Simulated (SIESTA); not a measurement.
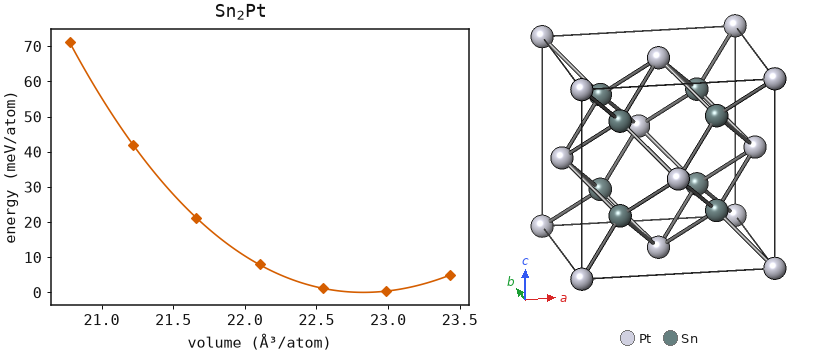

The figure shows the energy against volume for Sn₂Pt, space group Fm-3m (No. 225). The conventional cell is drawn beside the plot.

The given structure:
```yaml
crystal:
  lattice:
    - [0.00000, 3.21250, 3.21250]
    - [3.21250, 0.00000, 3.21250]
    - [3.21250, 3.21250, 0.00000]
  atoms:
    - { symbol: Pt, position: [0.00000, 0.00000, 0.00000] }
    - { symbol: Sn, position: [0.75000, 0.75000, 0.75000] }
    - { symbol: Sn, position: [0.25000, 0.25000, 0.25000] }
```

How it was computed, with SIESTA 5.4.2: DFT in numerical atomic orbitals with pseudopotentials, no spin polarisation; energies at scaled volumes of the given cell, shape and fractions fixed, counted from the fit's minimum, third-order Birch-Murnaghan fit. Level: PBEsol.

k mesh 7×7×7; occupations Fermi–Dirac; smearing width 0.05 eV; potentials PseudoDojo 0.4 standard, converted to PSML, two zetas on semicore shells; program settings basis DZP, mesh cutoff 800 Ry.

This calculation gives: equilibrium volume 22.83 Å³/atom and bulk modulus 103 GPa.

Now Sn is replaced by Al on all its sites, which gives Al₂Pt in the same structure. The second calculation uses k mesh 8×8×8. How do these quantities change?

The equilibrium volume falls from 22.83 to 17.21 Å³/atom (−25 %) and the bulk modulus rises from 103 to 139 GPa (+35 %).

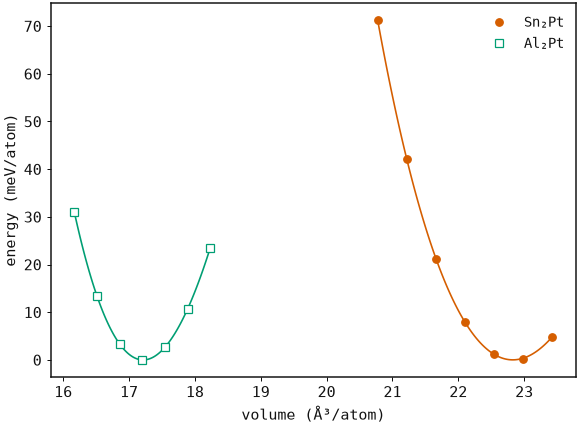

The two results together.

For both, limits of the calculation: mulliken charges of long orbitals; short basis over semicore shells; spin-orbit coupling left out, heavy elements.

V0 and the bulk modulus come from third-order Birch–Murnaghan fits.

Of two timed runs behind this (PBEsol equation of state; inputs of 3 atoms), the shorter needed 11 min of wall time and the longer 12 min, on one thread of Arm Neoverse V2 or Intel Xeon 6975P-C (Granite Rapids). The hosts were shared, so the times are rough.
